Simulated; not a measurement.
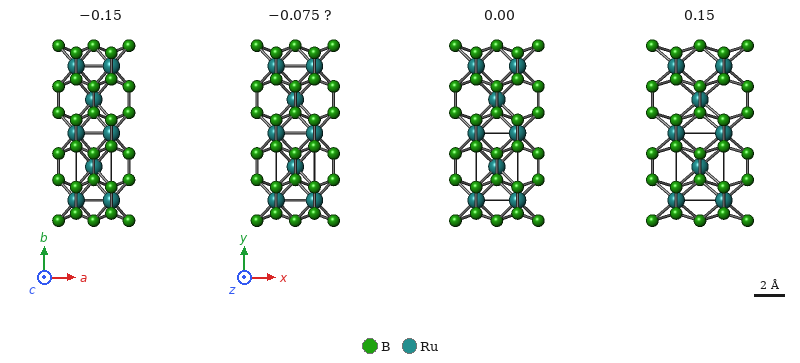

Energy scan for solid B2Ru (Pmmn), in which the cell is strained along x alone, with the atoms kept at their fractional coordinates. x, y and z are the Cartesian axes of the input. Style: ball-and-stick. Shown: the cell of the calculation, repeated 1 × 2 × 2 with one cell outlined, along the c axis.

Computed with DFT PBEsol, scalar-relativistic, plane waves, PAW. (plane-wave cutoff 420 eV; k-point mesh 16 × 10 × 12; occupations gaussian; smearing width 0.15 eV; no spin polarisation). Energies (free energies at the smearing named) are counted from the relaxed crystal.

```json
{"strain": "−0.1500", "ΔE (meV/atom)": "500"}
{"strain": "−0.1125", "ΔE (meV/atom)": "252"}
{"strain": "−0.0750", "ΔE (meV/atom)": "?"}
{"strain": "0.0000", "ΔE (meV/atom)": "0"}
{"strain": "0.0375", "ΔE (meV/atom)": "19"}
{"strain": "0.1125", "ΔE (meV/atom)": "138"}
{"strain": "0.1500", "ΔE (meV/atom)": "223"}
```

Estimate the missing energy from the other rows, and compare with the calculation.

A straight line between the two neighbours gives 168 meV/atom. A cubic through the four nearest rows (−0.1500, −0.1125, 0.0000, 0.0375) gives, with Lagrange weights, (−0.3000)(500) + (1.0000)(252) + (0.5000)(0) + (−0.2000)(19) = 98 meV/atom. The calculation gives 100 meV/atom, so the cubic is 2 meV/atom too low and the straight line 68 meV/atom too high, as the curve bends upwards here.

The whole profile:

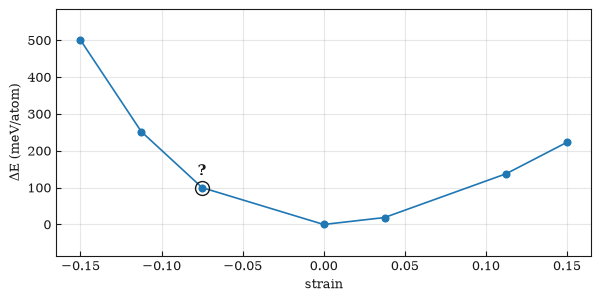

Run times: 7 of the runs behind this (PBEsol single point; inputs of 6 atoms) took 23 to 38 s of wall time each (median 29 s), on one thread of Intel Xeon Platinum 8259CL (Skylake/Cascade Lake). Launch command: `dft run input.yaml --threads 1 --pin off --max-ram 2560MiB --backend cpu --events-out ev --progress --plain --runs-dir out`. The hosts were shared, and the program was a development build.
